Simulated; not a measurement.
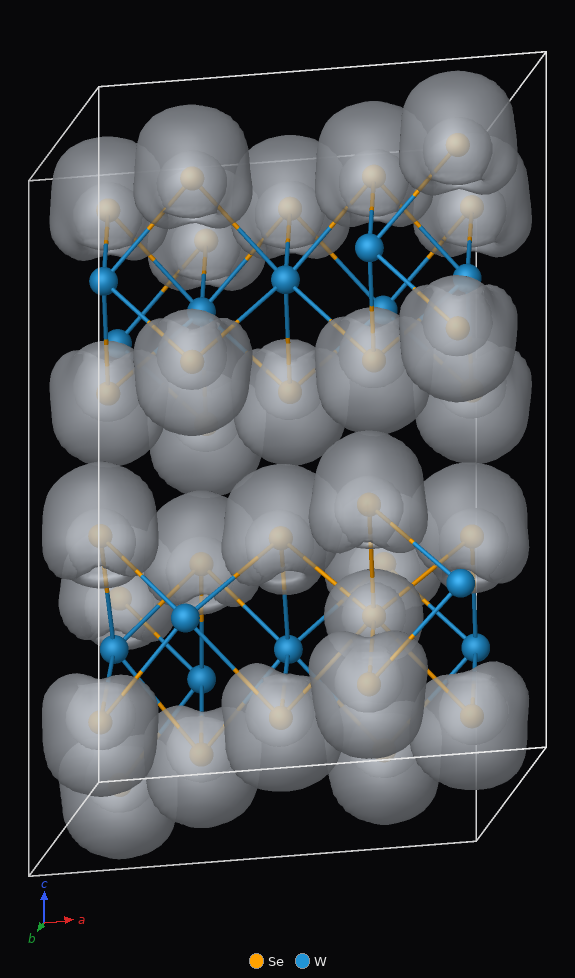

The picture shows: W₁₃Se₂₉ (cell with a defect). Isosurface of the electron localisation function at 0.7 (grey), seen at an oblique angle. Only the valence region is drawn (cores and ρ < 0.01 e/Å³ removed). Sticks mark near contacts.

Theory: DFT PBE+D3(BJ), scalar-relativistic, plane waves, PAW.

```
CELL_PARAMETERS angstrom
1.63951 -8.51913 0.00000
6.55803 5.67942 0.00000
0.00000 0.00000 12.78851
ATOMIC_POSITIONS crystal
Se 0.66732 0.33344 0.25010
W 0.22255 0.18612 0.25004
W 0.81446 0.03615 0.25006
W 0.52252 0.63104 0.25005
W 0.10929 0.47785 0.25004
W 0.36934 0.89113 0.25004
W 0.96442 0.77795 0.25004
W 0.90521 0.52389 0.75006
W 0.47681 0.38099 0.75006
W 0.04802 0.23814 0.75006
W 0.76255 0.80954 0.75006
W 0.33390 0.66678 0.75006
W 0.61969 0.09547 0.75006
W 0.19114 0.95267 0.75007
Se 0.66724 0.33345 0.61804
Se 0.23865 0.19092 0.61827
Se 0.80975 0.04737 0.61828
Se 0.52436 0.61900 0.61836
Se 0.09566 0.47633 0.61836
Se 0.38169 0.90502 0.61836
Se 0.95331 0.76204 0.61826
Se 0.91758 0.53365 0.12085
Se 0.46693 0.38365 0.12086
Se 0.04048 0.23692 0.11609
Se 0.76356 0.80322 0.11613
Se 0.33371 0.66667 0.11313
Se 0.61681 0.08288 0.12089
Se 0.19729 0.96008 0.11611
Se 0.66723 0.33344 0.88208
Se 0.23868 0.19095 0.88186
Se 0.80975 0.04738 0.88185
Se 0.52436 0.61898 0.88176
Se 0.09565 0.47632 0.88176
Se 0.38170 0.90502 0.88177
Se 0.95331 0.76203 0.88187
Se 0.91762 0.53366 0.37924
Se 0.46689 0.38365 0.37923
Se 0.04048 0.23693 0.38400
Se 0.76354 0.80317 0.38395
Se 0.33372 0.66669 0.38696
Se 0.61678 0.08285 0.37920
Se 0.19729 0.96010 0.38397
```

**What do the ELF domains correspond to?**

The surface consists of 29 regions wrapped around Se (the valence shell of each), counted in one cell of 42 atoms. Any copies at cell faces, edges or corners count once.

Values along some short contacts:
W–Se (2.51 Å): the ELF is about 0.50 at the midpoint. Se–Se (2.59 Å): the ELF is about 0.55 at the midpoint.

Cost: a run of the PBE+D3(BJ) relaxation behind this (42 atoms in its input) needed 2.6 min (wall time) on 8 threads of Arm Neoverse V2, with a peak memory of 9.7 GiB. The command was `dft run input.yaml --threads 8 --pin off --max-ram 22528MiB --backend cpu --events-out ev --progress --plain --runs-dir out`. The host was shared, so the time is rough. The program was a development build.
